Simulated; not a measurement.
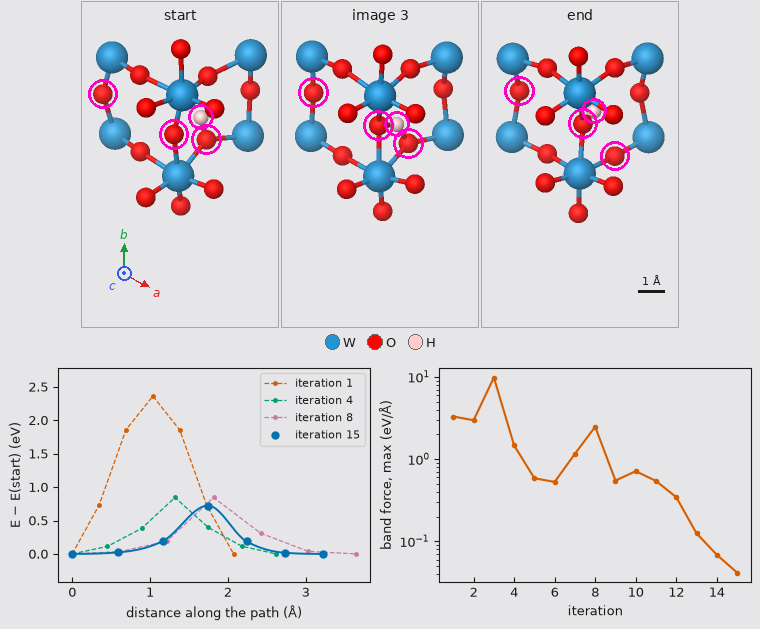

A search for the minimum-energy path of a defect cell of composition HW$_{4}$O$_{12}$ (cell charge +1) (17 atoms in the cell) by the nudged elastic band. Images are numbered from 0 (start) to 6 (end). The plot follows the band through its iterations. A ball-and-stick model of the atoms within 4.0 Å of the middle of the path, seen along the c axis. The atoms that move most are ringed. Bonds to atoms that aren't drawn are left out.

Level of theory: DFT PBE, scalar-relativistic, plane waves, PAW. Run with plane-wave cutoff 420 eV; k-point mesh 3 × 3 × 3; Gaussian smearing 0.02 eV; 5 movable images; climbing image.

### Judge this run.

The run is converged, with reservations. The band converged in 15 iterations. The largest component of the band force went from 3.3 to 0.042 eV/Å. The climbing image converged on the top of the path. Its curvatures weren't checked. The first iteration put the highest image at 2.36 eV. The two ends have the same energy, and the highest point, image 3, lies 0.72 eV above the start.

Limits of the set-up: the periodic images lie only 6.6 Å apart, so the values are limited by the cell's size; the cell is charged, on a uniform background, and energies carry no finite-size correction.

Cost: 44 min on 4 threads of AMD EPYC 7571 (shared host), peak memory 1.8 GiB.
